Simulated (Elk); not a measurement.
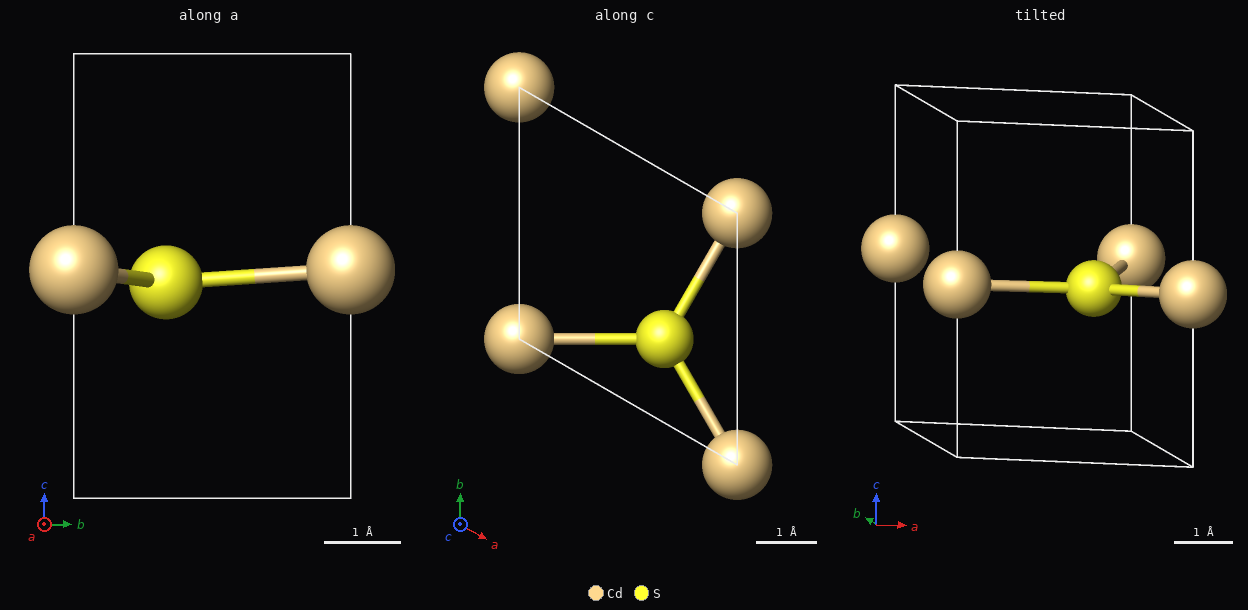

The image is a ball-and-stick drawing of a crystal, viewed along the a axis, along the c axis and slightly off an axis. The simulation cell is drawn as a box.

Formula: CdS. Counting shared atoms by their share gives 1 Cd, 1 S, or 2 atoms. Cd is linked to three S in a trigonal planar arrangement at about 2.5 Å. Each S atom is coordinated by three Cd in a trigonal planar arrangement at about 2.5 Å. The contacts within bonding distance build CdS layers parallel to (001).

The initial geometry was a structure listed in the Materials Project. Earlier steps of the study may have refined or changed the cell and positions. An electronic-structure calculation with Elk was run on it.

Timing: the Elk run behind this (2 atoms in its input) took 6.7 min of wall time on one thread (processor not recorded).
